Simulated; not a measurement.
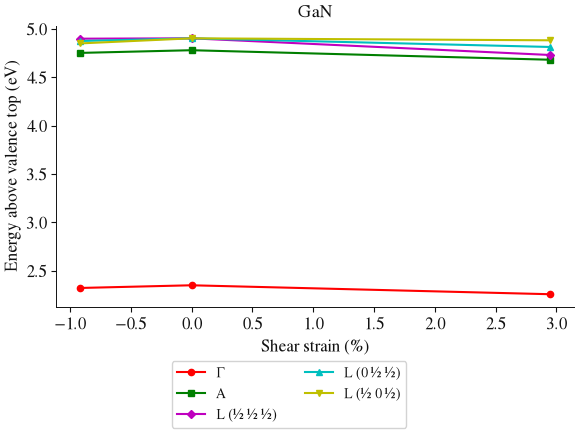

Lowest conduction level at each named k point, counted from the valence-band top at Γ.

System: wurtzite GaN, space group P6_3mc (No. 186), 4 atoms in the cell, relaxed with r2SCAN; unstrained, a = 3.183 Å, c = 5.184 Å (hexagonal axes). The cell is sheared in the xy plane (engineering strain), and the atoms are relaxed again with r2SCAN. Points keep the names of the unstrained cell; those that the strain makes unlike carry their reduced coordinates. Method: r2SCAN, built-in PAW set, no spin polarisation, no spin-orbit coupling, 12×12×6 k mesh, 500 eV cutoff, fixed occupations.

> How does the strain split the L points of the conduction band?

Unstrained, the L points are equivalent. At +2.95 % the lowest conduction level is 4.73 eV at L (½ ½ ½), 4.81 eV at L (0 ½ ½) and 4.88 eV at L (½ 0 ½) above the valence top, a splitting of 0.15 eV, or 52 meV for each 1 % of strain on average.

> Which of these conduction levels is lowest, and does that change?

The lowest is the one at Γ, over the whole range, so among these points the gap stays direct.

The values:
```csv
strain,Γ (eV),A (eV),L (½ ½ ½) (eV),L (0 ½ ½) (eV),L (½ 0 ½) (eV)
−0.92 %,2.32,4.75,4.90,4.88,4.85
0 %,2.35,4.78,4.90,4.90,4.90
+2.95 %,2.26,4.68,4.73,4.81,4.88
```

The strain splits the twofold valence top at Γ, and levels count from its highest part. The PAW data sets were made with another functional. LDA, GGA and most meta-GGA functionals understate gaps. The usual form of GaN is wurtzite.

Timing: 3 timed runs behind this (r2SCAN single point; inputs of 4 atoms) needed 6.1 to 23 s of wall time each, on 4 threads of Arm Neoverse V1 or Arm Neoverse V2. Launch command: `dft run input.yaml --threads 4 --pin off --max-ram 5529MiB --backend cpu --events-out ev --progress --plain --runs-dir out`. The hosts were shared with other jobs. The program was a development build.
